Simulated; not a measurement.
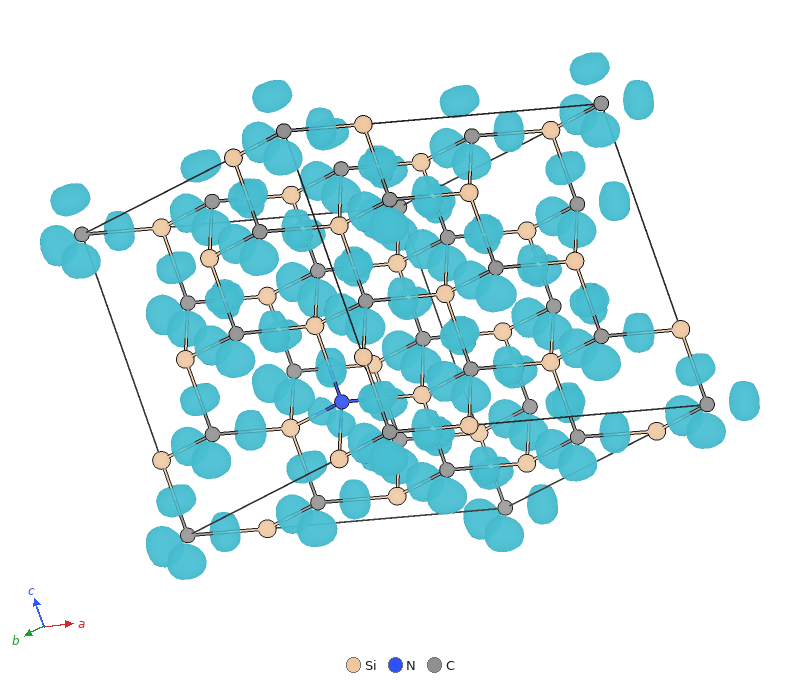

Si16C15N (cell charge +1, with a compensating background) (cell with a defect). Isosurface of the ELF at 0.85 (cyan), seen at an oblique angle. Core shells and regions of very low density are left out. Sticks mark near contacts.

Level of theory: DFT PBE, scalar-relativistic, plane waves, PAW.

```
Si N C
1.0
    -4.37973   -4.37973    4.37973
     4.37973   -4.37973   -4.37973
     4.37973    4.37973    4.37973
Si N C
16 1 15
Cartesian
  3.2990 -3.2990 -1.1091
  1.0964 -5.4735 3.2837
  1.0807 -3.2990 1.1091
  3.2990 -1.0807 1.1091
  1.0938 -3.2859 5.4732
  3.2859 -3.2859 3.2862
  5.4735 -1.0964 3.2837
  1.0938 -7.6631 1.0960
  -1.0938 -3.2833 3.2837
  1.0938 -1.0938 3.2863
  3.2833 1.0938 3.2837
  1.0807 -1.0807 7.6503
  3.2859 -1.0938 5.4732
  -1.0938 -1.0963 5.4758
  1.0963 1.0938 5.4758
  7.6631 -1.0938 1.0960
  2.1899 -2.1899 0.0000
  4.3696 -0.0102 -0.0036
  0.0102 -2.1863 2.1797
  2.1863 -0.0102 2.1797
  4.3899 2.1863 2.2000
  2.1899 -2.1899 4.3797
  0.0102 -4.3696 -0.0036
  4.3696 -2.1863 -2.1797
  -2.1899 -2.1899 4.3797
  4.3696 -4.3696 0.0036
  2.1899 2.1899 4.3797
  0.0102 -0.0102 0.0036
  -2.1863 -4.3899 2.2000
  2.1935 -4.3696 2.1797
  4.3696 -2.1935 2.1797
  2.1863 -4.3696 -2.1797
```

Q: Describe the localisation domains.

A: The ELF exceeds this value in 60 regions between bonded C–Si atoms (shared pairs) and four regions between bonded N–Si atoms (shared pairs), counted in one cell of 32 atoms. Any copies at cell faces, edges or corners count once. Profiles from the grid: Si–C (1.88 Å): the ELF peaks at about 0.95 between the atoms (a covalent bond). Si–N (1.92 Å): the ELF peaks at about 0.90 between the atoms, as expected for a shared but strongly polarised pair.

The PBE relaxation behind this (32 atoms in its input) needed 3.8 s of wall time on 8 threads of Arm Neoverse V1, with a peak memory of 0.68 GiB. The command was `dft run input.yaml --threads 8 --pin off --max-ram 16384MiB --backend cpu --events-out ev --progress --plain --runs-dir out`. The host was shared, and the program was a development build.
